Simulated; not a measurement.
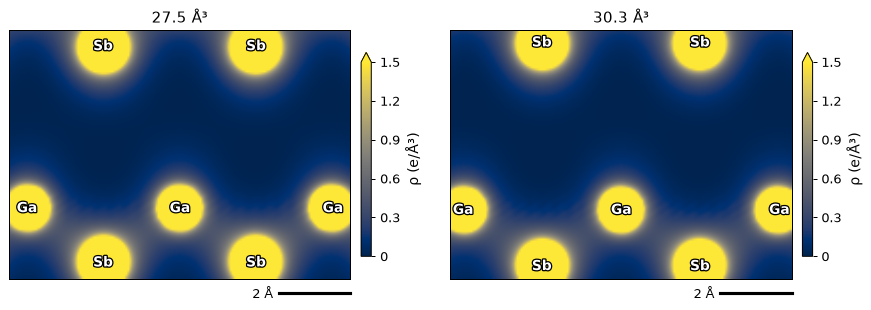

GaSb. The valence pseudo-density of cells scaled evenly to different volumes (given per atom above each panel), on the (101̄) plane of each (indices in the axes of the cell below), at one length scale and on one colour scale.

Computed with an electronic-structure code, Kohn-Sham DFT of a periodic cell, r2SCAN50, built-in PAW.

Core electrons are frozen (PAW), and the valence fields are smoothed inside the atomic spheres.

The largest cell:

```cif
data_structure
_symmetry_space_group_name_H-M 'P 1'
_symmetry_Int_Tables_number 1
_cell_length_a 4.4109
_cell_length_b 4.4109
_cell_length_c 4.4109
_cell_angle_alpha 60.000
_cell_angle_beta 60.000
_cell_angle_gamma 60.000
_cell_volume 60.68
loop_
_atom_site_label
_atom_site_type_symbol
_atom_site_fract_x
_atom_site_fract_y
_atom_site_fract_z
_atom_site_occupancy
Sb1 Sb 0.75000 0.75000 0.75000 1
Ga1 Ga 0.00000 0.00000 0.00000 1
```

| volume (Å³/atom) | Ga–Sb contact in the plane (Å) | ρ at its midpoint (e/Å³) | pressure (GPa) | gap on the mesh (eV) | 
| --- | --- | --- | --- | --- |
| 27.48 | 2.613 | 0.462 | 1.2 | 3.22 | 
| 29.20 | 2.667 | ? | ? | ? | 
| 30.34 | 2.701 | 0.411 | −4.4 | 2.52 | 

**Estimate the missing row, and compare with the calculation.**

Over the known rows ln ρ falls by 1.33 per Å of Ga–Sb distance (the line through the two), which gives 0.430 e/Å³ at 2.667 Å; the calculation gives 0.430 e/Å³. For the pressure, a straight line in volume between the neighbouring rows gives −2.2 GPa; the calculation gives −2.6, lower because pressure rises ever faster on compression. For the gap on the mesh, a straight line in volume between the neighbouring rows gives 2.80 eV; the calculation gives 2.89.

Timing: 3 timed runs behind this (r2SCAN50 single point; inputs of 2 atoms) took 27 to 32 s of wall time each, on 2 threads of Intel Xeon Platinum 8375C (Ice Lake). Launch command: `dft run input.yaml --threads 2 --pin off --max-ram 5632MiB --backend cpu --events-out ev --progress --plain --runs-dir out`. The hosts were shared, and the program was a development build.
